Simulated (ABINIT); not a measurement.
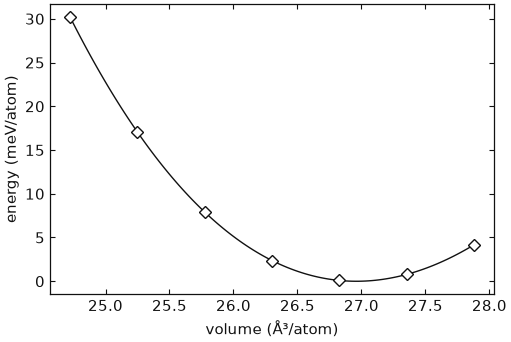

Plotted: energy against volume for MgSe, space group P6_3mc (No. 186).

Structure:
```cif
data_structure
_symmetry_space_group_name_H-M 'P 1'
_symmetry_Int_Tables_number 1
_cell_length_a 4.2215
_cell_length_b 4.2215
_cell_length_c 6.8167
_cell_angle_alpha 90.000
_cell_angle_beta 90.000
_cell_angle_gamma 120.000
_cell_volume 105.20
loop_
_atom_site_label
_atom_site_type_symbol
_atom_site_fract_x
_atom_site_fract_y
_atom_site_fract_z
_atom_site_occupancy
Se1 Se 0.33333 0.66667 0.37669 1
Se2 Se 0.66667 0.33333 0.87669 1
Mg1 Mg 0.33333 0.66667 0.99831 1
Mg2 Mg 0.66667 0.33333 0.49831 1
```

Calculation (ABINIT 10.8.3): plane-wave DFT, no spin polarisation; energies at scaled volumes of the given cell, shape and fractions fixed, counted from the fit's minimum, third-order Birch-Murnaghan fit. Level: PBE.

- k mesh: 7×7×4
- occupations: Fermi–Dirac
- smearing width: 0.05 eV
- potentials: JTH PAW PBE v2.0
- wave cutoff: 517 eV
- program settings: ecut fine grid 1034.03 eV

From this curve and the settings, what does the calculation give for the pressure at the same points?

The pressure falls from 4.47 GPa at volume 24.72 Å³/atom to −1.56 GPa at 27.88 Å³/atom, and changes sign near 26.88 Å³/atom.

```csv
volume (Å³/atom),pressure (GPa)
24.72,4.47
25.25,3.20
25.77,2.07
26.30,0.99
26.83,0.08
27.35,-0.79
27.88,-1.56
```

Caveats: pressures at fixed basis lie under the slope of the energies; shape and atomic fractions are frozen while scaling, which makes layered, chain and framework solids too stiff.

Timing: the PBE equation of state behind this (4 atoms in its input) took 3.4 min on one thread of Arm Neoverse V2. The command was `abinit run.abi > log 2>&1`. The host was shared with other jobs.
